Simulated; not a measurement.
```
W O
1.0
     5.31472    0.00000    0.00000
     0.00000    5.31472    0.00000
     0.00000    0.00000    3.93430
W O
2 6
Cartesian
  2.6574 0.0000 3.6796
  0.0000 2.6574 0.2547
  1.3287 3.9860 0.0000
  3.9860 3.9860 0.0000
  3.9860 1.3287 0.0000
  1.3287 1.3287 0.0000
  2.6574 0.0000 1.9260
  0.0000 2.6574 2.0083
```

Space group P4/nmm; PAW files of the earlier set (soft_1).

The calculation used an electronic-structure code, DFT PBEsol, scalar-relativistic, plane waves, PAW.

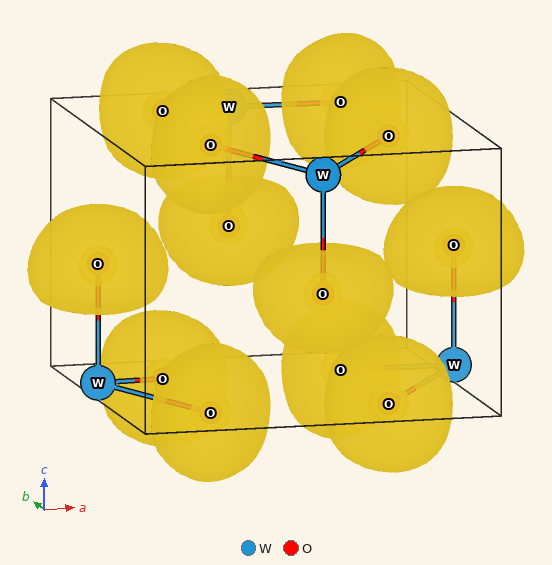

WO3. Isosurface of the ELF at 0.6 (yellow), seen slightly off an axis. Only the valence region is drawn (cores and ρ < 0.01 e/Å³ removed). Sticks mark near contacts.

In a PAW calculation such maps are meaningful between the atoms, not at the nuclei.

**Describe the localisation domains.**

At this value the surface marks out six regions wrapped around O (the valence shell of each), counted in one cell of 8 atoms. Any copies at cell faces, edges or corners count once. Along the contacts the grid gives the following. W–O (1.75 Å): the ELF peaks at about 0.75 in the valence shell of O, 0.5 Å from its nucleus, and drops to about 0.30 between the two atoms. W–O (1.90 Å): the ELF peaks at about 0.80 in the valence shell of O, 0.6 Å from its nucleus, and drops to about 0.25 between the two atoms.

**Does the calculation make it a metal, or give it a gap?**

It is gapped, with a Kohn–Sham gap of 0.58 eV at the computed k-points, an upper bound to the gap of this method.

Time and hardware: the PBEsol cell relaxation behind this (8 atoms in its input) needed 3.7 min of wall time on 2 threads of Arm Neoverse N1, with a peak memory of 0.67 GiB. The command was `dft run input.yaml --threads 2 --pin off --max-ram 4096MiB --backend cpu --events-out ev --progress --plain --runs-dir out`. The host was shared with other jobs. The program was a development build.
